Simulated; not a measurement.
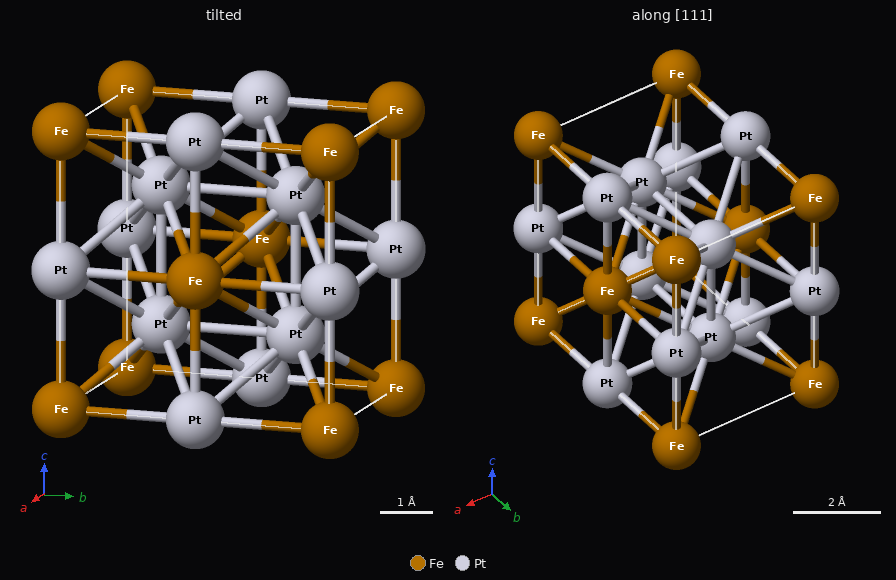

The image is a ball-and-stick drawing of a crystal, viewed slightly off an axis and along [111]. The unit cell is drawn as a box.

What is this?

Chemical formula FePt$_{3}$. Strictly the space group is P4/mmm (No. 123, within 0.01 Å). It is a distorted form of a primitive cubic structure, space group Pm-3m (No. 221) within 0.25 Å: Cu₃Au (L1₂) type. One cell contains 2 Fe, 6 Pt, 8 atoms in all. The neighbours of Fe are twelve Pt in a cuboctahedral arrangement at about 2.8 Å. Each Pt is bonded to eight Pt and four Fe in a cuboctahedral arrangement (about 2.8 Å to Pt, 2.8 Å to Fe). The bonds build a three-dimensional framework.

The cell started as a structure as deposited in the Crystallography Open Database. Earlier steps of the study, as a rule a relaxation of our own, may have changed the cell and positions, so they can lie some per cent off the listed ones. It went into a calculation with the program.

At this level of theory the run's own cell isn't at rest (stretched, at -10 GPa), so its distances can differ from those at equilibrium, the more so the softer the solid.

Timing: the PBEsol single point behind this (8 atoms in its input) needed 32 s (wall time) on 4 threads of Arm Neoverse V2, with a peak memory of 1.2 GiB. The command was `dft run input.yaml --threads 4 --pin off --max-ram 7168MiB --backend cpu --events-out ev --progress --plain --runs-dir out`. The host was shared, and the program was a development build.
